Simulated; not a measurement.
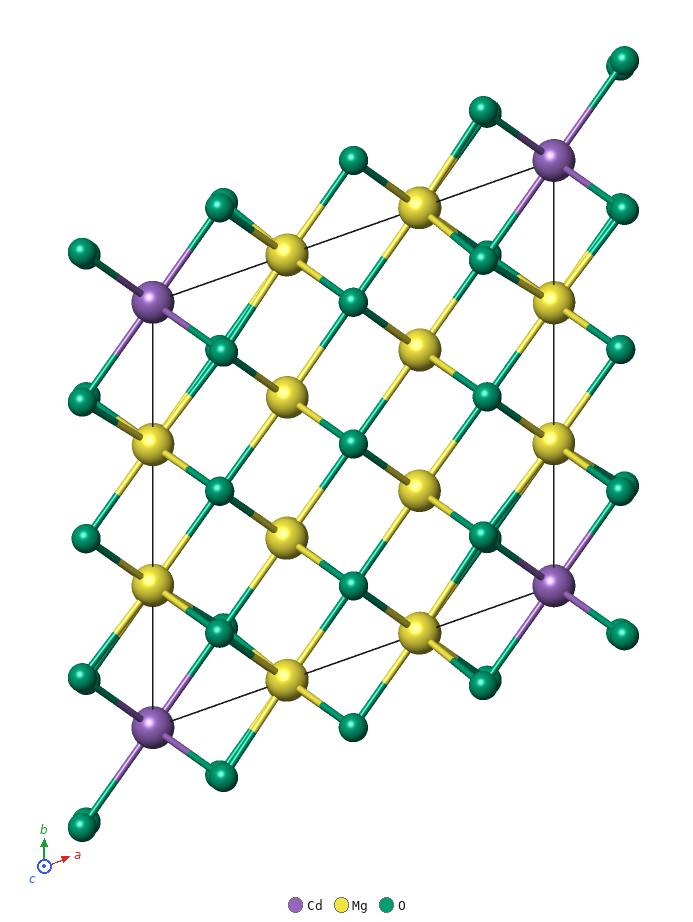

We look at a ball-and-stick model of the crystal along the c axis. Thin lines show the simulation cell, with boundary atoms drawn in all their periodic places. A few atoms beyond the faces are included.

Size of the cell: a = 8.946 Å, b = 8.946 Å, c = 8.946 Å, α = 60.00°, β = 60.00°, γ = 60.00°.

Bonds shown: Cd–O up to 2.73 Å, Mg–O up to 2.64 Å (cut-off distances).

The composition is Mg26CdO27.

### Which Bravais lattice does it have?

Face-centred cubic.

### How is Cd coordinated?

Six O in an octahedral arrangement at about 2.2 Å.

### How do the bonded atoms link up through the crystal?

The bonds build a three-dimensional framework.

It goes back to a structure as deposited in the Crystallography Open Database, repeated into a supercell with a point defect put in. The atoms were relaxed in a fixed cell with the program, DFT, PBE, plane-wave PAW, scalar-relativistic.

At this level of theory the cell isn't at rest (compressed, at 7 GPa), so its distances can differ from those at equilibrium, the more so the softer the solid.

Time and hardware: the run behind this (54 atoms in its input) took 15 min (wall time) on one thread of AMD EPYC 7571. Command: `dft run input.yaml --threads 1 --pin off --max-ram 3072MiB --backend cpu --events-out ev --progress --plain --runs-dir out`. The host was shared with other jobs. The program was a development build.
